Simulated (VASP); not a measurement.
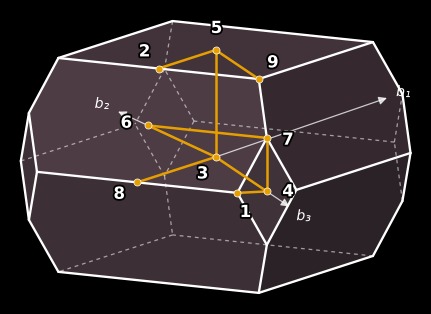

Crystal: HoCo2Si2, a cell listed in the Materials Project, as set up for an electronic-structure calculation. The first Brillouin zone of a body-centred tetragonal lattice (tI; extended symbol tI2) is drawn with its special points numbered. Geometry calculated from the standardised cell; symmetry tolerance 0.002 Å.

a = 3.841 Å, b = 3.841 Å, c = 9.667 Å, α = 90.00°, β = 90.00°, γ = 90.00°.

Labels and path follow the convention of Hinuma et al. (2017), as computed by seekpath; the arrows show the directions of the reciprocal primitive vectors b₁, b₂, b₃, in which coordinates are given.

**Which special point is each number?**

```csv
no.,label,coordinates
1,R,"(−0.079, 0.079, 1/2)"
2,S,"(0.289, 0.711, −0.289)"
3,Γ,"(0, 0, 0)"
4,X,"(0, 0, 1/2)"
5,M,"(1/2, 1/2, −1/2)"
6,N,"(0, 1/2, 0)"
7,P,"(1/4, 1/4, 1/4)"
8,S₀,"(−0.289, 0.289, 0.289)"
9,G,"(1/2, 1/2, −0.079)"
```

The PBE single point behind this (5 atoms in its input) needed 46 min on one MPI rank of AMD EPYC 9R45 (Zen 5). The command was `mpirun -np 1 vasp_std > vasp.out`. The host was shared with other jobs.
